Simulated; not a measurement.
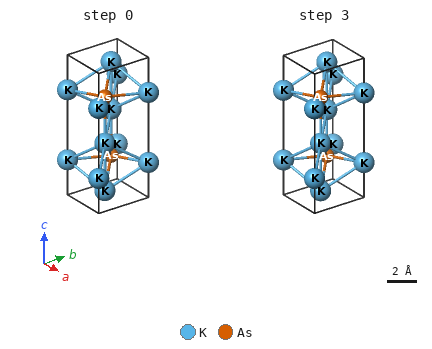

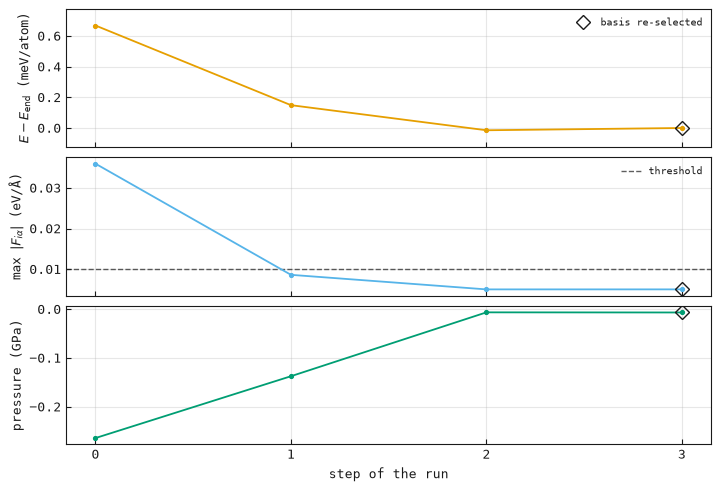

First and last geometry of a relaxation of solid K3As (built on the database structure type), with the history of the run. The picture is a ball-and-stick view of the cell of the calculation, seen slightly off an axis.

Theory: DFT, PBEsol, plane waves, PAW.

Input
```yaml
crystal:
  lattice:
    - [5.7894922042, 0.0, 0.0]
    - [-2.8947461021, 5.0138473239, 0.0]
    - [0.0, 0.0, 10.24261668]
  atoms:
    - { symbol: K, position: [0.33333333, 0.66666667, 0.91929975] }
    - { symbol: K, position: [0.66666667, 0.33333333, 0.41929975] }
    - { symbol: K, position: [0.0, 0.0, 0.25] }
    - { symbol: K, position: [0.0, 0.0, 0.75] }
    - { symbol: K, position: [0.33333333, 0.66666667, 0.58070025] }
    - { symbol: K, position: [0.66666667, 0.33333333, 0.08070025] }
    - { symbol: As, position: [0.66666667, 0.33333333, 0.75] }
    - { symbol: As, position: [0.33333333, 0.66666667, 0.25] }
kpoints:
  mp_grid: { grid: [6, 6, 2] }
hamiltonian:
  xc: pbesol
scf:
  occupations: { method: fermi_dirac, width: 0.03 }
relax:
  f_tol: 0.01
  cell: {}
  max_steps: 120
```

Command:
```bash
dft run input.yaml --threads 2 --pin off --max-ram 29491MiB --backend cpu --events-out ev --progress --plain --runs-dir out
```

**Did the run converge, and what did it change?**

It converged. The largest moves relative to the cell, 0.012 Å, are those of K1, K2, K5 and K6. K2 goes along +c. As stays in place. Cell: a = b 5.789 → 5.752 Å (−0.6 %), c 10.243 → 10.193 Å (−0.5 %). Volume −1.8 %. Among the contacts that change: K1–K6 3.729 → 3.695 Å, K1–As8 3.387 → 3.359 Å, K3–As8 3.343 → 3.321 Å, K1–K4 3.766 → 3.748 Å. The space group stays P6_3/mmc (No. 194). Over 2 accepted moves (3 points after the start) the energy falls by 0.7 meV per atom. Largest force component: 0.036 eV/Å at the start, 0.005 eV/Å at the end. Pressure: −0.26 GPa at the start and −0.01 GPa at the end. At 1 point the geometry stayed and the basis and grid were re-selected for the new cell (energy shift of less than 0.05 meV per atom at most each time). Cost: 14 s on 2 threads of AMD EPYC 7R13 Processor (Zen 3), with other jobs on the host, peak memory 0.76 GiB.
